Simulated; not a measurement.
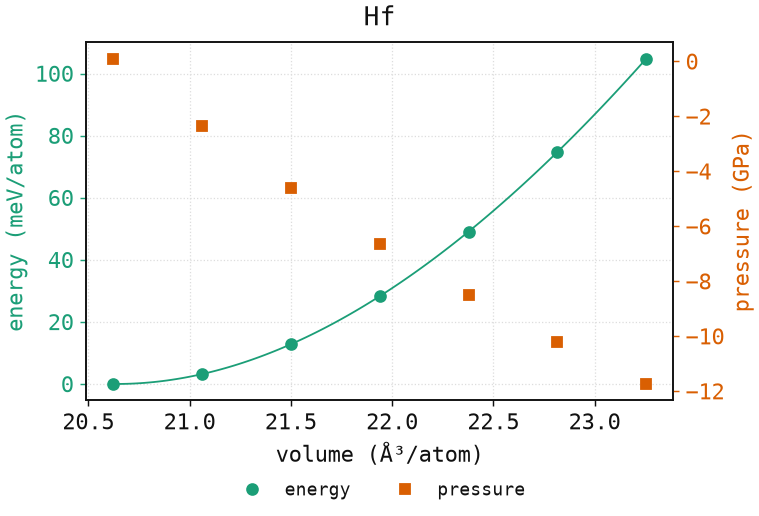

The picture above shows the energy and pressure against volume for Hf, space group P6/mmm (No. 191).

Starting cell:
```
Hf
1.0
     4.96233    0.00000    0.00000
    -2.48116    4.29750    0.00000
     0.00000    0.00000    3.08623
Hf
3
Direct
  0.00000 0.00000 0.00000
  0.33333 0.66667 0.50000
  0.66667 0.33333 0.50000
```

How it was computed, with an electronic-structure code: plane-wave DFT, no spin polarisation; energies at scaled volumes of the given cell, shape and fractions fixed, counted from the fit's minimum, third-order Birch-Murnaghan fit. Level: LDA.

```csv
setting,value
k mesh,6×6×9
occupations,Fermi–Dirac
smearing width,0.05 eV
potentials,built-in PAW
wave cutoff,420 eV
density cutoff,1680 eV
```

Give the fitted equation-of-state parameters.

Answer. A third-order Birch–Murnaghan fit gives V0 = 20.64 Å³/atom, B0 = 121 GPa and B′ = 3.5.

How does the pressure vary with volume?

Answer. It falls from 0.10 GPa at volume 20.62 Å³/atom to −11.74 GPa at 23.25 Å³/atom.

Keep in mind: the fit and the printed pressures may not fully agree, or the minimum may lie near the end of the range; the atomic fractions, and in a volume scan the shape, are frozen while scaling, which makes layered, chain and framework solids too stiff.

The LDA equation of state behind this (3 atoms in its input) took 23 s (wall time) on 2 threads of Arm Neoverse V2. The host was shared with other jobs. The program was a development build.
